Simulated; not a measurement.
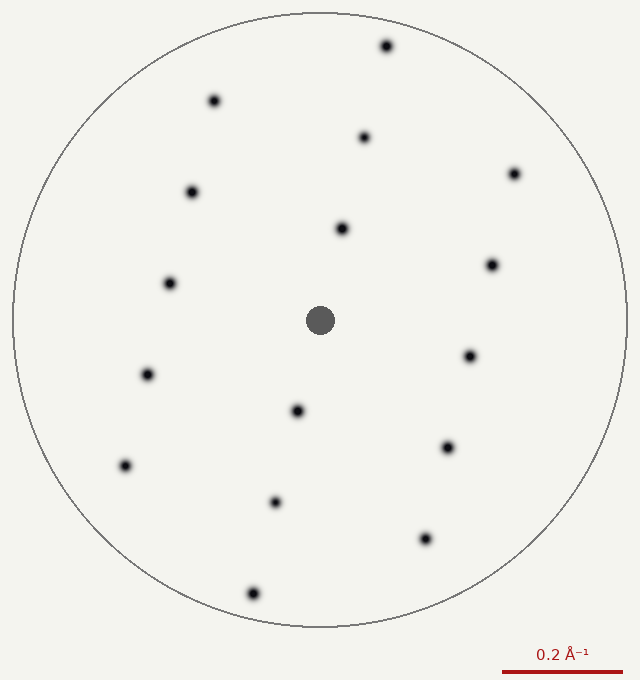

Simulated LEED pattern at 60 eV and normal incidence, from the upper face of a slab model. Spot positions follow from the surface net; brightness is a rough single-scattering estimate from the outer layers, good only for telling present from absent.

### What surface net do the spots show?

The spots form a rectangular reciprocal net with shortest vectors 0.158 and 0.259 Å⁻¹ at 90.0°. The primitive real-space mesh has edges 3.85 and 6.34 Å at 90.0° (or its supplement) and area 24.4 Å².

The slab has composition Ca (8 atoms a cell, 11.9 Å thick). Structure: the geometry relaxed in a fixed cell with DFT PBEsol, scalar-relativistic, plane waves, PAW.

The PBEsol relaxation behind this (8 atoms in its input) took 4.2 min on one thread (processor not recorded). The program was a development build.
